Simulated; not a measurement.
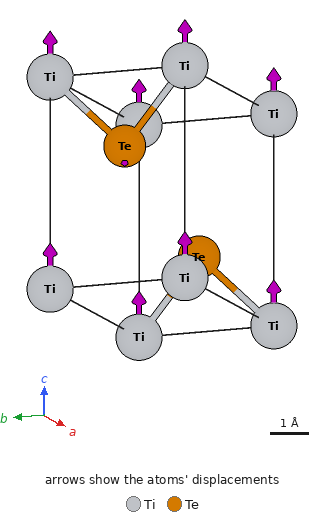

Lattice vibrations of solid TiTe2, space group P-3m1 (No. 164), at the zone centre. The optical levels lie at 100 (×2), 144, 184 (×2), 277 cm⁻¹. One mode is drawn. The purple arrows are the displacements of the atoms (eigenvector over the root of the mass), of arbitrary overall length and sign. The picture is a ball-and-stick view of the cell of the calculation, seen from a free direction.

The calculation used DFT PBEsol, scalar-relativistic, plane waves, PAW. (plane-wave cutoff 420 eV; k-point mesh 12 × 12 × 8; occupations fermi dirac; smearing width 0.15 eV; no spin polarisation)

The frequencies depend somewhat on the k-mesh and the smearing.

> Which of these frequencies is the drawn mode's?

The level at 277 cm⁻¹. This is the A₂u mode, the highest optical level, infrared-active by symmetry. The Ti sublattice moves against the Te sublattice, along c; the kinetic energy is shared as Ti 84 %, Te 16 %. In this calculation the crystal has no gap, so free carriers would screen its infrared response.

Time and hardware: the PBEsol phonon run behind this took 3.5 min on one thread of Intel Xeon Platinum 8375C (Ice Lake), with a peak memory of 2.5 GiB. The host was shared, so the time is rough. The program was a development build.
